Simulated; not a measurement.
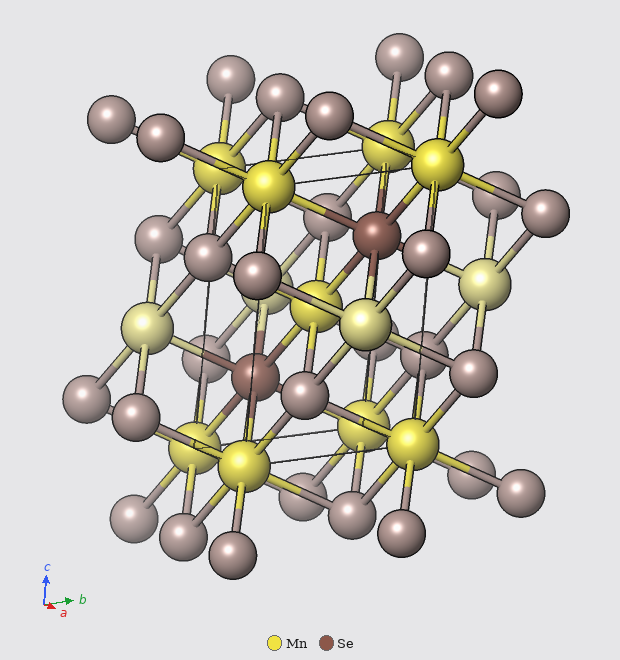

A ball-and-stick rendering, viewed slightly off an axis. Lines trace the edges of the unit cell. Outside the box, the atoms bonded to those within are drawn, in fainter colours.

MnSe, a = 3.824 Å, b = 3.824 Å, c = 6.592 Å, α = 73.14°, β = 73.14°, γ = 60.00°. Strictly the space group is R-3m (No. 166, within 0.01 Å). It is a distorted form of a face-centred cubic structure, space group Fm-3m (No. 225) within 0.25 Å: rock salt (NaCl type). It goes back to a structure as deposited in the Crystallography Open Database. Earlier steps of the study, as a rule a relaxation of our own, may have changed the cell and positions, so they can lie some per cent off the listed ones. It went into a calculation with the program.

This one geometry was computed with an electronic-structure code (DFT, plane waves, PAW) at five levels of theory: PBE with spin-orbit coupling, PBEsol, HSE06, LDA and r2SCAN.

Q: Which level gives the highest pressure at this volume, and what does that say about its equilibrium volume?

A: Highest: HSE06 (2.5 GPa), which points to the largest equilibrium volume. Lowest, with the smallest volume: LDA (-7.1 GPa). Levels within 0.5 GPa of each other can't be told apart.

Q: How does the band gap change with the level of theory?

A: LDA: a gap of 0.41 eV on the k-mesh; PBEsol: a gap of 0.60 eV on the k-mesh; PBE with spin-orbit coupling: a gap of 0.61 eV on the k-mesh; r2SCAN: a gap of 1.54 eV on the k-mesh; HSE06: a gap of 2.32 eV on the k-mesh.

Q: Collect the results in a table.

A:
| level | cutoff (eV) | k-mesh of the run's cell | gap (eV) | pressure (GPa) | absolute moment (μB/atom) |
| --- | --- | --- | --- | --- | --- |
| PBE with spin-orbit coupling | 420 | 10×10×5 | 0.61 | 0.0 | 2.21 |
| PBEsol | 420 | 10×10×5 | 0.60 | -3.9 | 2.21 |
| HSE06 | 420 | 6×6×6 | 2.32 | 2.5 | 2.35 |
| LDA | 420 | 10×10×5 | 0.41 | -7.1 | 2.17 |
| r2SCAN | 500 | 10×10×5 | 1.54 | 1.0 | 2.30 |

Gaps are taken on the k-mesh or band path of each run.

Wall time of the runs with 4 atoms in the input: LDA single point, 5.5 s; PBEsol single point, 6.2 s; r2SCAN single point, 19 s; HSE06 single point, 1.9 min; PBE single point with spin-orbit coupling, 2.2 min. They ran on 4 threads of Arm Neoverse V2. Launch command: `dft run input.yaml --threads 4 --pin off --max-ram 7168MiB --backend cpu --events-out ev --progress --plain --runs-dir out`. The times give a sense of scale, and aren't a controlled comparison. The hosts were shared, so the times are rough. The program was a development build.
